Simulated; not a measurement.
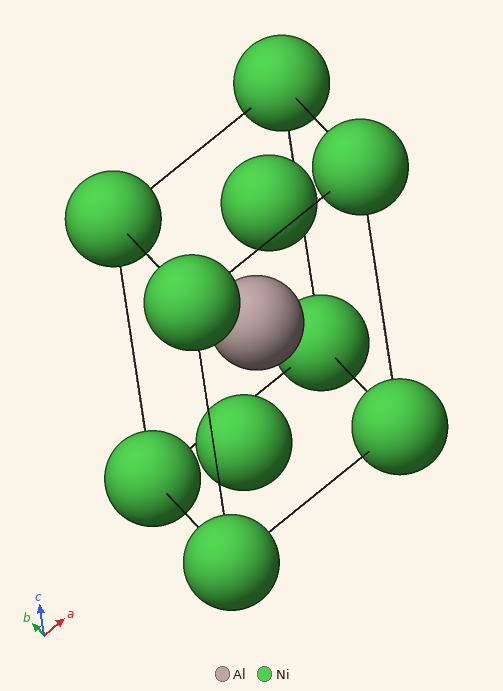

The figure gives a spheres-only picture of the atoms, viewed slightly off an axis. The simulation cell is outlined; an atom on or near a face, edge or corner is repeated at each equivalent position.

```xyz
4
Lattice="0.0000 2.8019 2.8019 2.8019 0.0000 2.8019 2.8019 2.8019 0.0000" Properties=species:S:1:pos:R:3 pbc="T T T"
Al    2.8019    2.8019    2.8019
Ni    1.4009    1.4009    1.4009
Ni    0.0000    0.0000    0.0000
Ni    4.2028    4.2028    4.2028
```

All computed values are from DFT r2SCAN, scalar-relativistic, plane waves, PAW. Settings: wavefunction cutoff 500 eV, a 14×14×14 k-point grid, Gaussian smearing of 0.1 eV, no spin polarisation (a spin-restricted run, not always the ground state).

Give the Bader charge of each element.

Answer. Al +1.94 e; Ni -0.87 to -0.20 e.

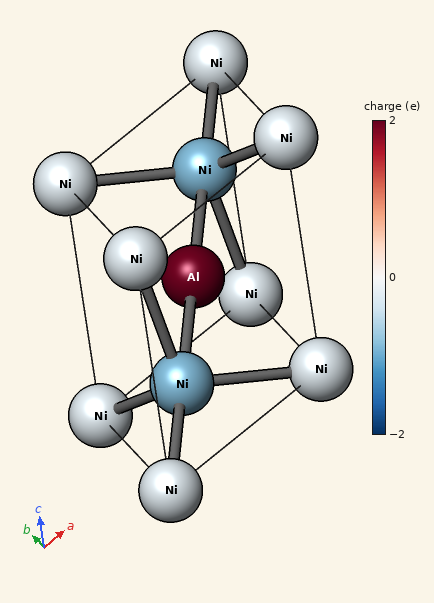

The atoms coloured by those charges.

Its origin is a structure listed in the Materials Project. Earlier steps of the study may have refined or changed the cell and positions. The program was used for an electronic-structure calculation on it.

Time and hardware: a run of the calculation behind this (4 atoms in its input, 2 SCF iterations) took 98 s of wall time on one thread of Intel Xeon at 2.7 GHz, with a peak memory of 0.69 GiB. The host was shared with other jobs. The program was a development build.
